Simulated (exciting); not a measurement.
# Energy of PdPt along an even scaling of the cell

System: PdPt (2 atoms in the cell).
Method: Kohn-Sham DFT of a periodic cell, PBEsol, all-electron LAPW+lo, shipped species files, no spin polarisation (exciting sodium).

The 7 runs differ only in the geometry, by an even scaling of the cell at fixed fractional positions. The structure derives from a Materials Project entry.

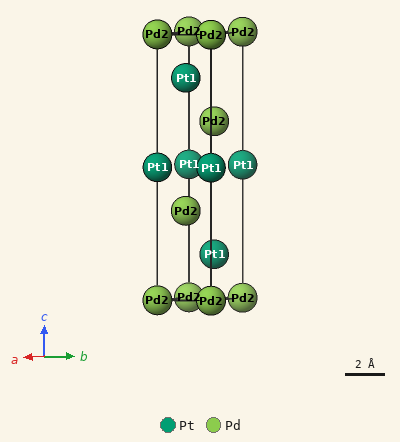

Figure 1. The structure of run 4 (spheres-only view of the cell 3 times as large as that of the calculation, set on its symmetry axes, seen at an oblique angle; atoms are numbered from 1 in the order of the input).

### Input of run 4
```
<input>
  <title>PdPt</title>
  <structure speciespath="./" tshift="false">
    <crystal scale="1">
      <basevect>2.614249573294 1.509337694904 8.617844408526</basevect>
      <basevect>-2.614249573294 1.509337694904 8.617844408526</basevect>
      <basevect>0.000000000000 -3.018675389808 8.617844408526</basevect>
    </crystal>
    <species speciesfile="Pt.xml" rmt="2.3">
      <atom coord="0.500000000000 0.500000000000 0.500000000000"/>
    </species>
    <species speciesfile="Pd.xml" rmt="2.3">
      <atom coord="0.000000000000 0.000000000000 0.000000000000"/>
    </species>
  </structure>
  <groundstate do="fromscratch" ngridk="11 11 11" rgkmax="9" gmaxvr="14" lmaxapw="10" lmaxmat="10" lmaxvr="8" xctype="GGA_PBE_SOL" stype="Fermi Dirac" swidth="0.00183747" nempty="18" ValenceRelativity="iora*" epsengy="1e-05" epspot="1e-05" maxscl="60" tforce="true" outputlevel="normal"/>
</input>
```

Command:
```bash
OMP_NUM_THREADS=1 exciting_smp
```

Lattice vectors (Å) and fractional positions of run 4:
```
   1.383401    0.798707    4.560367
  -1.383401    0.798707    4.560367
   0.000000   -1.597414    4.560367
Pt  0.500000  0.500000  0.500000
Pd  0.000000  0.000000  0.000000
```

Run 2 has the same physical settings and fractional positions; its lattice vectors (Å) are:
```
   1.364704    0.787912    4.498733
  -1.364704    0.787912    4.498733
   0.000000   -1.575825    4.498733
```

### Results, with one run withheld

| run | volume per atom (Å³) | free energy per atom, from the lowest run given (meV) |
| --- | --- | --- |
| 1 | 14.210 | 19.05 |
| 2 | 14.512 | ? |
| 3 | 14.814 | 0.00 |
| 4 | 15.117 | 5.31 |
| 5 | 15.419 | 19.90 |
| 6 | 15.721 | 42.52 |
| 7 | 16.024 | 67.98 |

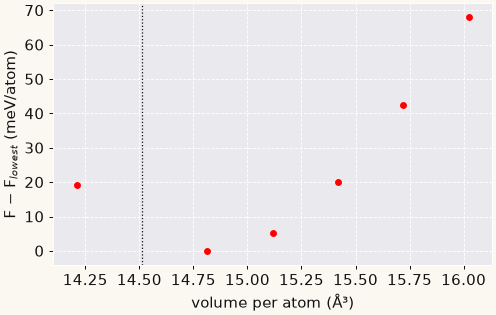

Figure 2. Free energy per atom of the runs given; the dotted line marks run 2.

Fit the runs given and predict run 2.

A cubic polynomial in V^(−2/3) (the Birch–Murnaghan form), fitted to the 6 runs given, misses them by at most 0.89 meV per atom. With x = V^(−2/3) − 0.16298 Å⁻², it reads F = 9.011 − 5966.6 x + 8.7887e+05 x² + 1.3466e+07 x³ (meV per atom). At run 2 it gives 3.23 meV per atom, and the run itself gives 5.89. The fit has its minimum at 14.766 Å³ per atom, where V d²F/dV² gives 268 GPa. Cell shape and fractional positions are held, so this is the stiffness under even scaling; the relaxed bulk modulus wasn't computed.

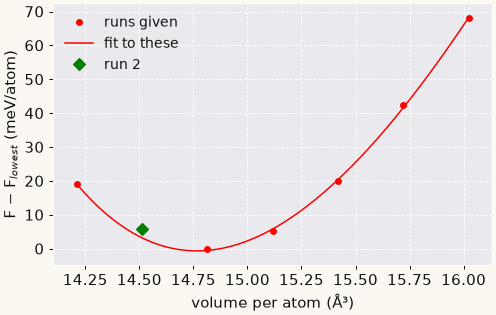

Figure 3. The fit and the withheld run.

### Some lines of the output (run 2)
```
[...]
 Total energy                               :    -23486.19052672
 DOS at Fermi energy (states/Ha/cell)       :       112.96796403
 Absolute change in total energy   (target) :  0.103935E-03  ( 0.100000E-04)
 Total energy                               :    -23486.19055364
 DOS at Fermi energy (states/Ha/cell)       :       112.96794694
 Absolute change in total energy   (target) :  0.269120E-04  ( 0.100000E-04)
 Total energy                               :    -23486.19055326
 DOS at Fermi energy (states/Ha/cell)       :       112.96795541
 Absolute change in total energy   (target) :  0.378732E-06  ( 0.100000E-04)
 Total energy                               :    -23486.19055194
 DOS at Fermi energy (states/Ha/cell)       :       112.96795437
 Absolute change in total energy   (target) :  0.131897E-05  ( 0.100000E-04)
 Total energy                               :    -23486.19055218
 DOS at Fermi energy (states/Ha/cell)       :       112.96795389
```

Notes: Spin–orbit coupling is left out, which matters for Pt.

Wall-clock times with 2 atoms in the input: PBEsol single point, 3.6 min; PBEsol equation of state (6 runs), 3.2 to 4 min each. They ran on one thread of AMD EPYC 7R43 (Zen 3). The times give a sense of scale, and aren't a controlled comparison. The hosts were shared, so the times are rough.
